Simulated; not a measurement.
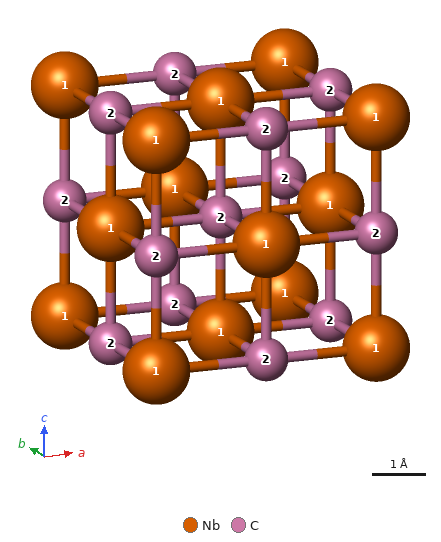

**Figure 1.** The input geometry (ball-and-stick view of the cell 4 times as large as that of the calculation, set on its symmetry axes, seen slightly off an axis; atoms are numbered from 1 in the order of the input). Near neighbours in the crystal (not all of them lie inside the picture): Nb has 6 C at 2.27 Å; C has 6 Nb at 2.27 Å.

## NbC: single-point calculation

System: NbC (Fm-3m, 2 atoms in the cell).
Method: DFT PBE, spin-orbit coupling, plane waves, PAW.

The structure derives from an entry of the Crystallography Open Database. It belongs to a series of runs on one base structure; here: volume × 1.040. Figures and captions count atoms from 1; the log counts them from 0 in places.

Input:
```yaml
crystal:
  lattice:
    - [0.0, 2.2719943589, 2.2719943589]
    - [2.2719943589, 0.0, 2.2719943589]
    - [2.2719943589, 2.2719943589, 0.0]
  atoms:
    - { symbol: Nb, position: [0.0, 0.0, 0.0] }
    - { symbol: C, position: [0.5, 0.5, 0.5] }
basis:
  ecutwfc: 420
  ecutrho_ratio: 4
kpoints:
  mp_grid: { grid: [14, 14, 14] }
hamiltonian:
  xc: pbe
scf:
  occupations: { method: gaussian, width: 0.05 }
output:
  forces: true
  stress: true
  eigenvalues: true
  populations: true
  write_density: true
  write_potential: true
  elf: true
  volumetric_format: npy
magnetization:
  noncollinear: true
  spin_orbit: true
```

Hardware: 4 threads of Arm Neoverse V1, 24 GiB of memory available, shared host.

Launch command:
```bash
dft run input.yaml --threads 4 --pin off --max-ram 7168MiB --backend cpu --events-out ev --progress --plain --runs-dir out
```

Log:
```
Engine: dft, aarch64-unknown-linux-gnu
Pseudopotentials: kind: paw_fr
Pseudopotential: Nb, paw_fr, valence charge 13, recommended cutoff 420 eV (normal), Nb.paw#standard-fr
Pseudopotential: C, paw_fr, valence charge 4, recommended cutoff 420 eV (normal), C.paw#standard-fr
Functional definition: PBE
  parameter kappa = 0.804
  parameter beta = 0.06672455060314922
  exchange = pbe_x(kappa = kappa, mu = beta*pi^2/3)
  correlation = pbe_c(beta = beta)
non-collinear run that drives no moment, with spin-orbit: no starting moment large enough to seed its density (crystal.atoms[].spin), no starting occupations that ask for one, no magnetisation constraint and no magnetic field, so the semilocal B_xc is pinned to zero
Crystal: 2 atoms, lattice volume = 23.456 Å³
Basis set: ecut = 420 eV, 459 PW (Γ), exchange–correlation on 48×48×48 points (8 copies of the dense FFT grid, shifted against one another)
Bands: 26, of which v1, the nominal top of the filled ones, is band 17 counted from 1 (16 counted from 0)
Symmetry: 48 space group operations + 48 with time reversal
Magnetic group: BNS 225.117 (UNI 1619), of the structure as read, at distance tolerance 2.9e-5 Å
k-points: 104 of 2744
Projection manifold: j_resolved (fully-relativistic pseudo-atomic orbitals)
Non-local potential: Nb, projectors of the file, l = 0: 3, l = 1: 4, l = 2: 4, l = 3: 2
Non-local potential: C, projectors of the file, l = 0: 2, l = 1: 4, l = 2: 2
PAW form: soft (Blöchl's): semilocal exchange-correlation on the pseudo side does not see the compensation charge
PAW one-centre angular grid: Nb, 590 points (default); XC on 64 Gauss nodes
PAW one-centre angular grid: C, 110 points (default); XC on 64 Gauss nodes
Initial density: superposition of atomic densities (chi_scale 0.1, normalization cell, long waves kept (reshape's long-wave potential 0.00 eV rms))
Initial wavefunctions: pseudopotential atomic-orbital guess
Functional: x = pbe(κ = 0.804, μ = 0.2195149727645171), c = pbe(β = 0.06672455060314922)
SCF iter   1: F=—  HF=-4807.521753 eV  |F-HF|=—  |Δ(HF+E_count)|=         —  Δρ=1.61e-1  dr2=9.25e0  dr2_m=0.00e0 (ungated)  ethr=3.10e-3  |M|=0.00e0 ∫|m|=0.00e0 μB  |m|>n=0.0e0 m-floor=0.0e0 τ_xc=0.0e0  β_m=0.30  ⟨swp⟩=6.7  Hψ=6845  notcnv=0  defer=2
preconditioner: auto → none  [metal: Δε(μ)=0.019 eV  Ē_g=10.249 eV  σ=0.050 eV  W_gap=0.21  n_scr=8 (ndim 8)  ℏωp=23.0 eV  f_vac=0.000  D(μ)=1.22/eV (n_scr^D=14)  sad-step TF]
SCF iter   2: F=—  HF=-4805.889878 eV  |F-HF|=—  |Δ(HF+E_count)|=    1.63e0  Δρ=8.65e-2  dr2=2.64e0  dr2_m=0.00e0 (ungated)  ethr=3.10e-3  |M|=0.00e0 ∫|m|=0.00e0 μB  |m|>n=0.0e0 m-floor=0.0e0 τ_xc=0.0e0  β_m=0.46  ⟨swp⟩=2.0  Hψ=2545  notcnv=0  defer=292
SCF iter   3: F=—  HF=-4805.290948 eV  |F-HF|=—  |Δ(HF+E_count)|=   5.99e-1  Δρ=2.25e-2  dr2=6.74e-2  dr2_m=0.00e0 (ungated)  ethr=3.10e-3  |M|=0.00e0 ∫|m|=0.00e0 μB  |m|>n=0.0e0 m-floor=0.0e0 τ_xc=0.0e0  β_m=0.57  ⟨swp⟩=2.2  Hψ=2389  notcnv=0  defer=292
SCF iter   4: F=—  HF=-4805.286536 eV  |F-HF|=—  |Δ(HF+E_count)|=   4.41e-3  Δρ=6.97e-3  dr2=1.15e-2  dr2_m=0.00e0 (ungated)  ethr=3.97e-4  |M|=0.00e0 ∫|m|=0.00e0 μB  |m|>n=0.0e0 m-floor=0.0e0 τ_xc=0.0e0  β_m=0.61  ⟨swp⟩=2.9  Hψ=2498  notcnv=0  defer=286
SCF iter   5: F=—  HF=-4805.284715 eV  |F-HF|=—  |Δ(HF+E_count)|=   1.82e-3  Δρ=9.66e-4  dr2=2.35e-4  dr2_m=0.00e0 (ungated)  ethr=6.77e-5  |M|=0.00e0 ∫|m|=0.00e0 μB  |m|>n=0.0e0 m-floor=0.0e0 τ_xc=0.0e0  β_m=0.80  ⟨swp⟩=2.1  Hψ=1846  notcnv=0  defer=288
SCF iter   6: F=—  HF=-4805.284703 eV  |F-HF|=—  |Δ(HF+E_count)|=   1.22e-5  Δρ=1.05e-4  dr2=1.71e-6  dr2_m=0.00e0 (ungated)  ethr=1.38e-6  |M|=0.00e0 ∫|m|=0.00e0 μB  |m|>n=0.0e0 m-floor=0.0e0 τ_xc=0.0e0  β_m=0.90  ⟨swp⟩=2.7  Hψ=2087  notcnv=0  defer=288
SCF iter   7: F=—  HF=-4805.284703 eV  |F-HF|=—  |Δ(HF+E_count)|=   3.03e-7  Δρ=1.99e-5  dr2=1.40e-7  dr2_m=0.00e0 (ungated)  ethr=5.88e-10  |M|=0.00e0 ∫|m|=0.00e0 μB  |m|>n=0.0e0 m-floor=0.0e0 τ_xc=0.0e0  β_m=0.91  ⟨swp⟩=13.2  Hψ=9234  notcnv=0
SCF iter   8: F=-4805.284703 eV  HF=-4805.284703 eV  |F-HF|=1.26e-9  |Δ(HF+E_count)|=   3.15e-8  Δρ=2.09e-6  dr2=1.51e-9  dr2_m=0.00e0 (ungated)  ethr=5.88e-10  |M|=0.00e0 ∫|m|=0.00e0 μB  |m|>n=0.0e0 m-floor=0.0e0 τ_xc=0.0e0  ⟨swp⟩=6.9  Hψ=6062  notcnv=0
SCF 1 converged in 8 iterations: F = -4805.284703 eV  dr2 = 1.51e-9
  greatest PAW one-centre occupation: 0.998 electrons in one spin orbital (limit 2), on the Nb atom at site 0 (counted from 0), in its partial waves of l = 0
```

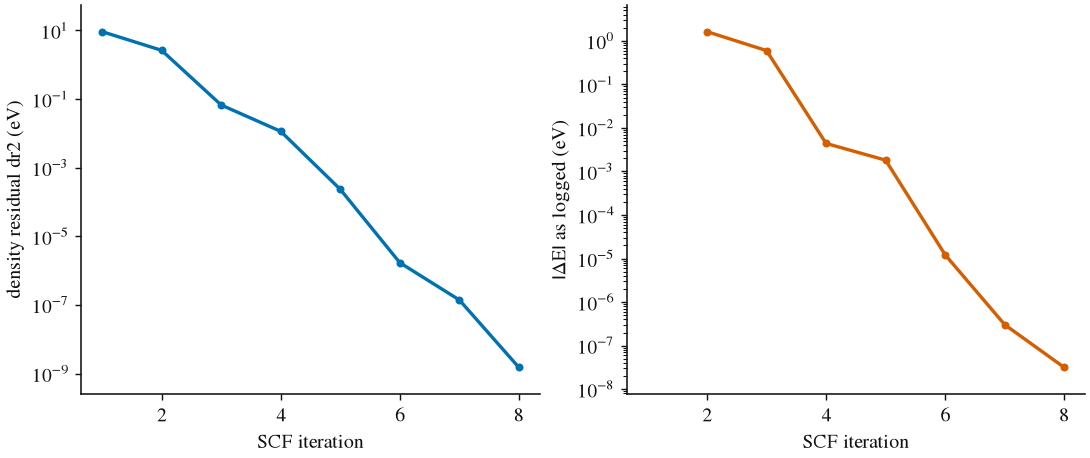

**Figure 2.** Convergence of the self-consistent field: density residual dr2 and size of the energy change against the SCF iteration. The residual falls at every step.

```
SCF converged after 8 iterations
Magnetization: |M| = 0.0000 μB,  M = (+0.0000, +0.0000, +0.0000) μB
Absolute magnetization: 0.0000 μB (∫|m|)
  site 0: m = (+0.0000, +0.0000, +0.0000) μB, |m| = 0.0000 μB  (R = 0.94 Å)
  site 1: m = (+0.0000, +0.0000, +0.0000) μB, |m| = 0.0000 μB  (R = 0.94 Å)
Free energy (F): -4805.284703 eV
Harris-Foulkes:  -4805.284703 eV  (|F-HF|=1.26e-9)
Internal energy: -4805.283057 eV  (E = F + TS)
E sigma→0 (E₀):  -4805.283880 eV
Entropy (-TS):   -0.001646 eV (-0.823 meV/atom)
Fermi energy:    17.862258 eV
--- Per-component energies (eV) ---
  E_band       = -49.464864
  E_kinetic    = 480.664908
  E_local      = -731.549104  (includes V_loc(G=0)·N_el)
  E_nonlocal   = 143.483643
  E_hartree    = 221.587183
  E_xc         = -223.939366
  E_vxc        = -273.024511  (∫ρ·V_xc dr)
  E_paw        = -3172.010303  (= ΣΔE_a)
  E_vpaw       = -112.213724  (= ΣTr[D̂ρ^β])
  E_aug_tail   = 0.000011  (compensation charges beyond the density's cutoff)
  E_ewald      = -1523.520029
  E_smearing   = -0.001646  (= −TS)
  E_closure    = 0.000000  (closes the sum)
  Σ components = -4805.284703   (vs F -4805.284703, Δ=0.00e0)
--- Forces (eV/Å), atoms counted from 1 ---
  atom   1  Nb    -0.00000000    -0.00000000     0.00000000
  atom   2  C      0.00000000     0.00000000    -0.00000000
  max |Σ_I F_I| component: 1.54e-29 eV/Å
--- Stress (GPa, compression-positive) ---
      -10.839189       0.000000       0.000000
        0.000000     -10.839189       0.000000
        0.000000      -0.000000     -10.839189
  P = ⅓ Tr σ = -10.8392 GPa (-108.392 kbar)
--- Band table (eV; the first three rows and the last of 104) ---
  k-point 0: bands = ["-38.0200", "-38.0200", "-15.2538", "-15.2538", "-13.1039", "-13.1039", "-13.1039", "-13.1039", "4.6039", "4.6039", "16.5214", "16.5214", "16.5214", "16.5214", "16.6204", "16.6204", "17.5395", "17.5395", "17.6068", "17.6068", "17.6068", "17.6068", "18.1026", "18.1026", "18.1026", "18.1026"]
  k-point 1: bands = ["-38.0158", "-38.0158", "-15.2664", "-15.2664", "-13.1315", "-13.1315", "-13.1076", "-13.1076", "4.7239", "4.7239", "15.9965", "15.9965", "16.2658", "16.2658", "16.3393", "16.3393", "16.9783", "16.9783", "17.0264", "17.0264", "17.8905", "17.8905", "19.1723", "19.1723", "19.1777", "19.1777"]
  k-point 2: bands = ["-38.0040", "-38.0040", "-15.3026", "-15.3026", "-13.2068", "-13.2068", "-13.1180", "-13.1180", "5.0705", "5.0705", "14.9754", "14.9754", "15.3709", "15.3709", "15.4093", "15.4093", "17.1895", "17.1895", "17.2053", "17.2053", "18.2811", "18.2811", "20.5881", "20.5881", "20.5917", "20.5917"]
  k-point 103: bands = ["-37.9060", "-37.9060", "-15.5793", "-15.5793", "-13.5689", "-13.5689", "-13.4308", "-13.4308", "6.6548", "6.6548", "13.4488", "13.4488", "13.4743", "13.4743", "13.6196", "13.6196", "18.7063", "18.7063", "19.6905", "19.6905", "20.7684", "20.7684", "22.3293", "22.3293", "22.9526", "22.9526"]
--- Löwdin populations: 2 sites ---
  site symbol       q [e]
     0     Nb     12.2928
     1      C      4.6593
  spilling = 0.002817 (of n_electrons = 17.000000)
```

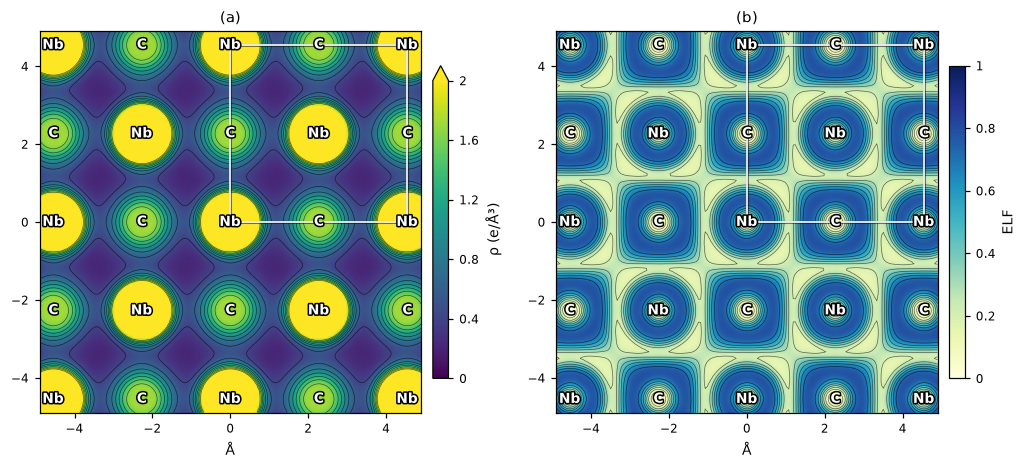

**Figure 3.** (a) valence electron density; (b) ELF on the (100) plane of the conventional cell. Atoms in the plane: Nb and C. Nb–C (2.27 Å): ρ at the midpoint is about 0.52 e/Å³; the ELF is about 0.25 at the midpoint; no shared pair; the contact is polar. Away from the nuclei the density in this plane falls to 0.21 e/Å³ at its lowest. The strong features right at Nb lie inside the PAW spheres (semicore, d or f shells) and say nothing about bonding. The fields are those of the smooth PAW valence density.

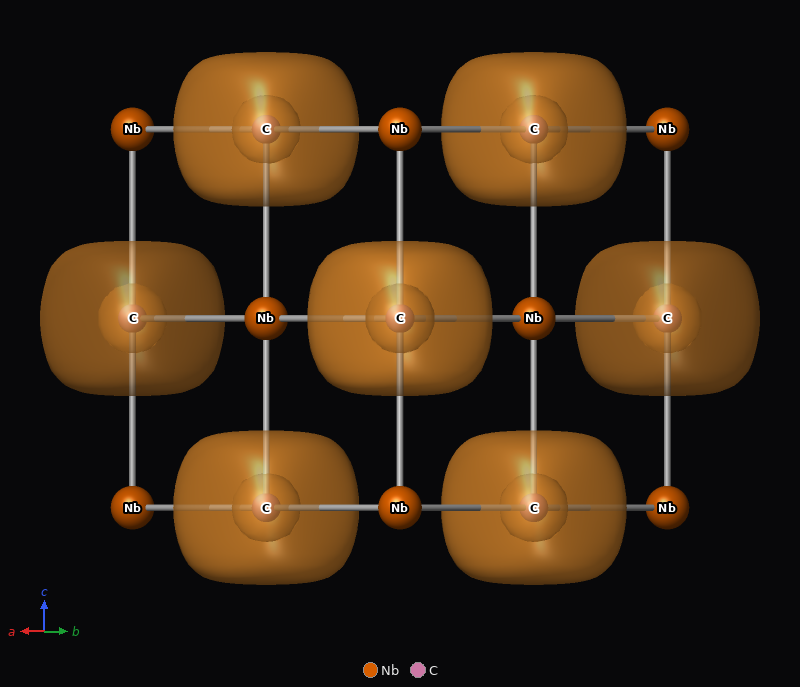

**Figure 4.** Isosurface of the ELF at 0.55 (orange), seen along [110]. Only the valence region is drawn (cores and ρ < 0.01 e/Å³ removed). Sticks mark near contacts. The outline is the cell set on symmetry axes. Along the contacts the grid gives the following. Nb–C (2.27 Å): the ELF is about 0.25 at the midpoint; a polar contact without a shared pair, in a metal.

Key numbers:

| quantity | value |
| --- | --- |
| outcome | converged |
| space group (tolerance 0.01 Å) | Fm-3m (225) |
| electrons treated | 17 |
| free energy | −4805.2847 eV |
| Fermi energy | 17.862 eV |
| gap on the k-point mesh | none (metallic) |
| net moment of the cell | 0.00 μB |
| integrated absolute moment | 0.00 μB |
| pressure | −10.84 GPa |
| largest force (length of the vector) | under 0.001 eV/Å |
| wall time | 4.8 s (CPU time 18 s) |
| peak memory | 0.47 GiB |

The cell is under a tension of 10.8 GPa at this level, so it is not at its volume of zero pressure.
